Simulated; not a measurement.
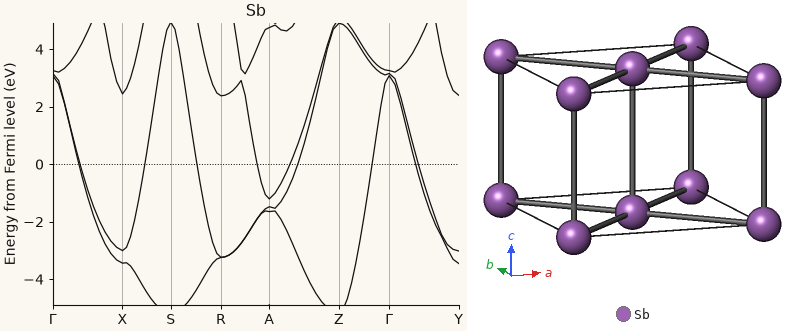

Band structure, beside the structure. Energies are counted from the Fermi level. The path runs straight from each named point to the next.

Calculation on Sb, space group Cmmm, 1 atom in the primitive cell, strain shear xy of −0.04; a = 3.16 Å, b = 3.16 Å, c = 3.16 Å, α = 90.00°, β = 90.00°, γ = 92.29°.

Method: PBEsol, all-electron LAPW, no spin polarisation, no spin-orbit coupling, 8×8×8 k mesh, Fermi-Dirac smearing of 0.05 eV.

### Metal, semiconductor or insulator?

A metal: 3 bands cross the Fermi level along this path.

### Which levels at Y lie nearest to the Fermi level?

At Y the nearest levels lie 3.02 eV below and 2.40 eV above the Fermi level.

Spin-orbit coupling is left out, which matters for Sb. The cell is at −5 GPa in this functional. This isn't the form of Sb at room conditions, which is rhombohedral. Bands are joined in order of energy, so crossings between the computed points show as kinks or gaps. In reduced coordinates of the cell that was run, X is (0.481, 0.481, 0), S is (0, 0.5, 0), R is (0, 0.5, 0.5), A is (0.481, 0.481, 0.5), Z is (0, 0, 0.5) and Y is (−0.5, 0.5, 0).

The PBEsol band structure behind this took 9.4 s on one thread of Arm Neoverse V1, with a peak memory of 0.27 GiB. Command: `dft run input.yaml --threads 1 --pin off --max-ram 3072MiB --backend cpu --events-out ev --progress --plain --runs-dir out`. The host was shared with other jobs. The program was a development build.
